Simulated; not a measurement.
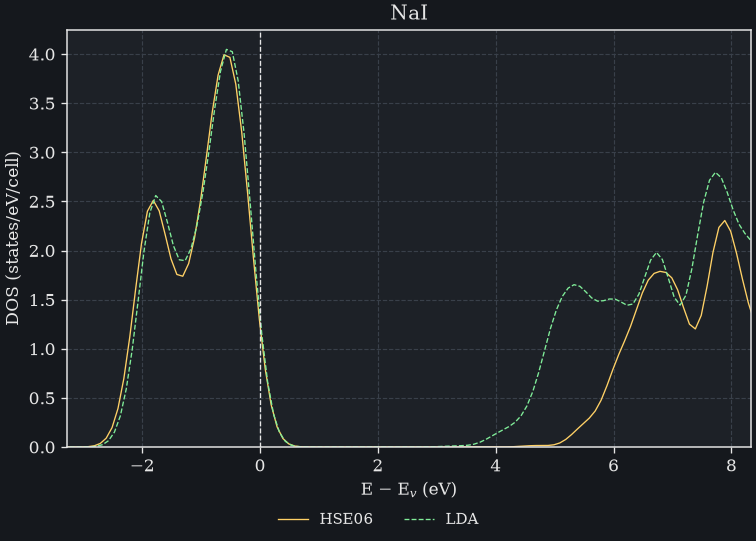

Total densities of states of rocksalt NaI, space group Fm-3m (No. 225), 2 atoms in the primitive cell (cubic a = 6.473 Å), by two methods on the same cell. The DOS curves are built from the levels of the k mesh with Gaussians 0.55 eV wide, which also blur the band edges; ripples of that width can come from the mesh. Each is counted from its own valence-band top.

What changes from one method to the other?

HSE06 gives a gap of 4.67 eV and LDA gives a gap of 3.33 eV.

Settings. HSE06: built-in PAW, no spin polarisation, no spin-orbit coupling, 6×6×6 k mesh, 420 eV cutoff, Fermi-Dirac smearing of 0.05 eV. LDA: built-in PAW, no spin polarisation, no spin-orbit coupling, 7×7×7 k mesh, 420 eV cutoff, Fermi-Dirac smearing of 0.05 eV.

Gaps are the smallest over all k points computed. Spin-orbit coupling is left out, which matters for I. The PAW data sets were made with another functional. LDA, GGA and most meta-GGA functionals understate gaps.

Wall time of the runs with 2 atoms in the input: LDA band structure, 7.9 s on one thread of Intel Xeon at 2.3 GHz; HSE06 band structure, 67 s on one NVIDIA H100 GPU, with 2 threads of AMD EPYC 7R13 (Zen 3). Each time covers all that its run computed. The hosts were shared with other jobs. The program was a development build.
